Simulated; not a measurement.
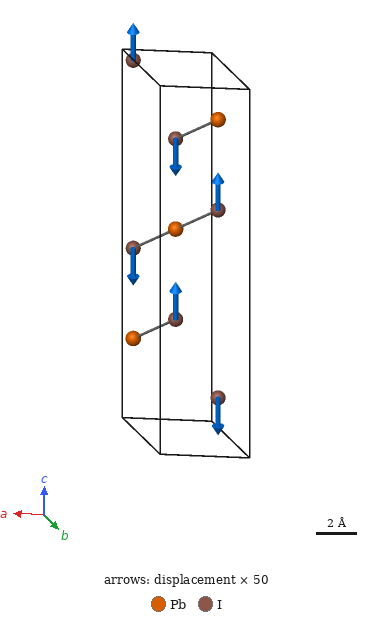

A relaxation of crystalline PbI2 (set up in R-3m) (coarse preliminary run). The starting structure is drawn; blue arrows show the displacements, 50 times their true length.

Style: ball-and-stick. Shown: the conventional cell (3 times the calculation's cell), from a free direction. Lengths and directions refer to the drawn axes.

Case: input drawn at random.

Theory: DFT PBE, scalar-relativistic, plane waves, PAW.

Input file:
```yaml
crystal:
  lattice:
    - [2.2785004839, 1.3154928677, 6.979]
    - [-2.2785004839, 1.3154928677, 6.979]
    - [0.0, -2.6309857354, 6.979]
  atoms:
    - { symbol: Pb, position: [0.145, 0.403, 0.128] }
    - { symbol: I, position: [0.39, 0.648, 0.373] }
    - { symbol: I, position: [0.9, 1.158, 0.883] }
basis:
  ecutwfc: 390
kpoints:
  mp_grid: { grid: [3, 3, 3] }
hamiltonian:
  xc: pbe
scf:
  occupations: { method: gaussian, width: 0.1 }
output:
  forces: true
  stress: true
  eigenvalues: true
relax:
  adjacent_minimum: "off"
  f_tol: 0.09
  max_steps: 30
  cell: { fix: [volume] }
```

Command:
```bash
dft run input.yaml --threads 1 --pin off --max-ram 1331MiB --backend cpu --events-out ev --progress --plain --runs-dir out
```

> Atoms of which element are displaced furthest, and by how much?

Iodine: up to 0.043 Å, against 0.000 Å for lead.

> What did the optimiser do to the structure, and how much energy did it gain?

After 1 accepted move (2 points after the start) the energy has fallen by 1.0 meV per atom. The largest force component goes from 0.13 to 0.056 eV/Å. The pressure goes from 1.78 to 1.28 GPa. The SCF was repeated once at an unchanged geometry on a basis and grid sized afresh for the cell, which shifted the energy by less than 0.05 meV per atom at most. The largest moves relative to the cell, 0.043 Å, are those of I2 and I3. I3 goes along +c. Pb stays in place. The drawn cell changes at constant volume: a = b 4.557 → 4.561 Å (+0.1 %), c 20.937 → 20.904 Å (−0.2 %). Some distances before and after: Pb1–I2 3.216 → 3.241 Å. The space group stays R-3m (No. 166).

Limits of the set-up: the cutoff lies below the recommended one.

The PBE fixed-volume relaxation behind this (3 atoms in its input) took 22 s on one thread (processor not recorded). The program was a development build.
